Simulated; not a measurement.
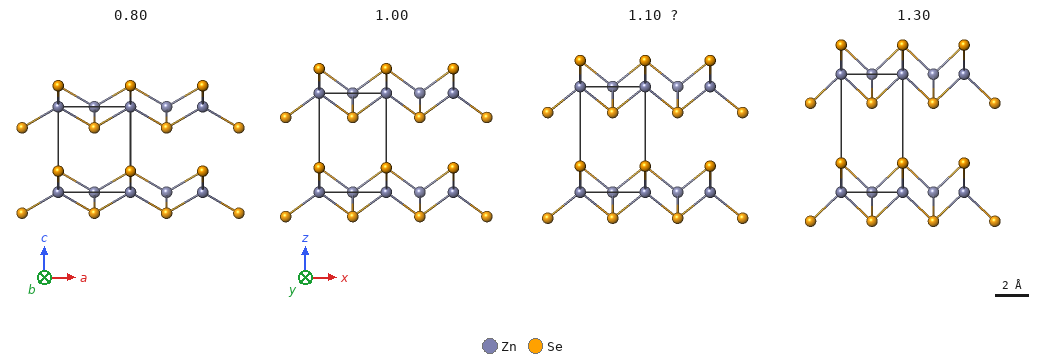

Energy scan for crystalline ZnSe (P4/nmm), in which the ratio of the cell's length along z to its lengths across, counted as 1 for the reference, is changed at fixed volume (a c/a path), with the atoms kept at their fractional coordinates. x, y and z are the Cartesian axes of the input. Style: ball-and-stick. Shown: the cell of the calculation, repeated 2 × 1 × 1 with one cell outlined, along the b axis.

The calculation used DFT PBE+D3(BJ), scalar-relativistic, plane waves, PAW. Settings: plane-wave cutoff 420 eV; k-point mesh 8 × 8 × 6; occupations gaussian; smearing width 0.05 eV; no spin polarisation. Energies (free energies at the smearing named) are counted from the cell as listed in its source, which wasn't relaxed.

| axial ratio over its reference value | ΔE (meV/atom) |
| --- | --- |
| 0.80 | 59.1 |
| 0.85 | 35.1 |
| 0.92 | 11.3 |
| 0.96 | 3.3 |
| 1.00 | 0.0 |
| 1.05 | 3.0 |
| 1.10 | ? |
| 1.20 | 64.8 |
| 1.30 | 152.7 |

Q: One row is withheld. What is its energy?

A: A straight line between the two neighbours gives 23.6 meV/atom. A cubic through the four nearest rows (1.00, 1.05, 1.20, 1.30) gives, with Lagrange weights, (−0.3333)(0.0) + (1.0667)(3.0) + (0.3333)(64.8) + (−0.0667)(152.7) = 14.6 meV/atom. The calculation gives 14.4 meV/atom, so the cubic is 0.2 meV/atom too high and the straight line 9.2 meV/atom too high, as the curve bends upwards here.

The whole profile:

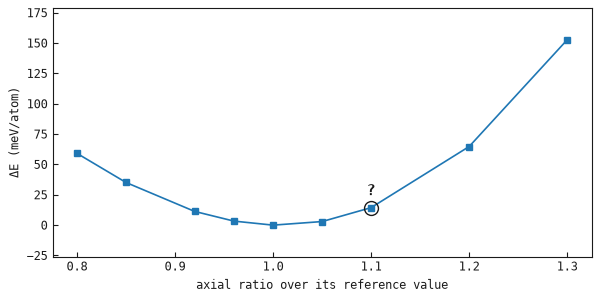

Timing: 9 of the runs behind this (PBE+D3(BJ) single point; inputs of 4 atoms) took 3.4 to 4.3 s of wall time each (median 3.7 s), on one thread (processor not recorded). The program was a development build.
